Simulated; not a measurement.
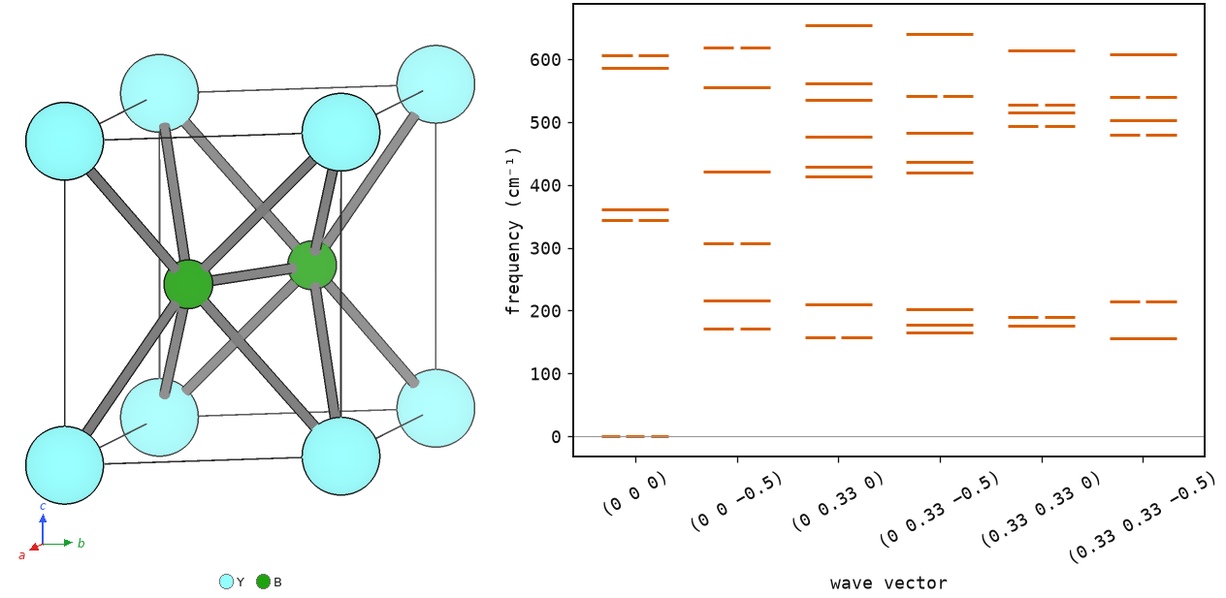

How it was computed, with an electronic-structure code: harmonic phonon frequencies at the irreducible points of a q mesh with atoms at rest in the given cell, q in fractions of the reciprocal cell vectors, no long-range term at q = 0, imaginary frequencies are negative, the first points where there are many; plane waves with PAW datasets. Level: PBE, no spin polarisation.

wave cutoff 420 eV; k mesh 12×12×12; occupations Fermi–Dirac; smearing width 0.15 eV; pressure 0 GPa; phonon method linear response; q mesh 3×3×2.

Starting cell:
```
CELL_PARAMETERS angstrom
3.29267 0.00000 0.00000
-1.64633 2.85154 0.00000
0.00000 0.00000 3.86526
ATOMIC_POSITIONS crystal
Y 0.00000 0.00000 0.00000
B 0.33333 0.66667 0.50000
B 0.66667 0.33333 0.50000
```

**Figure.** Phonon frequencies at several wave vectors (in fractions of the reciprocal vectors of the given cell) for YB₂, space group P6/mmm (No. 191). Imaginary frequencies are drawn as negative. The cell is drawn beside the plot.

No frequency is imaginary, so the structure is stable to these displacements at the wave vectors computed. The highest mode among the wave vectors computed lies at 654.5 cm⁻¹, at (0 0.33 0).

Note: levels loosely converged; metal sensitive to the k mesh.

Input of the run:
```
crystal:
  lattice:
    - [3.2926690356, 0.0, 0.0]
    - [-1.6463345178, 2.851535031, 0.0]
    - [0.0, 0.0, 3.8652598328]
  atoms:
    - { symbol: "Y", position: [0.0, 0.0, 0.0] }
    - { symbol: B, position: [0.3333333333, 0.6666666667, 0.5] }
    - { symbol: B, position: [0.6666666667, 0.3333333333, 0.5] }
basis:
  ecutwfc: 420
kpoints:
  mp_grid: { grid: [12, 12, 12] }
hamiltonian:
  xc: pbe
scf:
  occupations: { method: fermi_dirac, width: 0.15 }
output:
  eigenvalues: true
phonons:
  method: dfpt
  eigenvectors: true
  qmesh: [3, 3, 2]
  temperatures: { t_max: 1000, t_step: 100 }
  qpath:
    path:
      - [[0.0, 0.0, 0.0], [0.5, 0.0, 0.0], [0.33333333, 0.33333333, 0.0], [0.0, 0.0, 0.0], [0.0, 0.0, 0.5], [0.5, 0.0, 0.5], [0.33333333, 0.33333333, 0.5], [0.0, 0.0, 0.5]]
      - [[0.5, 0.0, 0.5], [0.5, 0.0, 0.0]]
      - [[0.33333333, 0.33333333, 0.5], [0.33333333, 0.33333333, 0.0]]
    npoints: 8
```

Run as:
```bash
dft run input.yaml --threads 2 --pin off --max-ram 6144MiB --backend cpu --events-out ev --progress --plain --runs-dir out
```

Cost: the PBE phonon run behind this took 3.8 min on 2 threads of Intel Xeon Platinum 8259CL (Skylake/Cascade Lake), with a peak memory of 0.98 GiB. The host was shared, and the program was a development build.
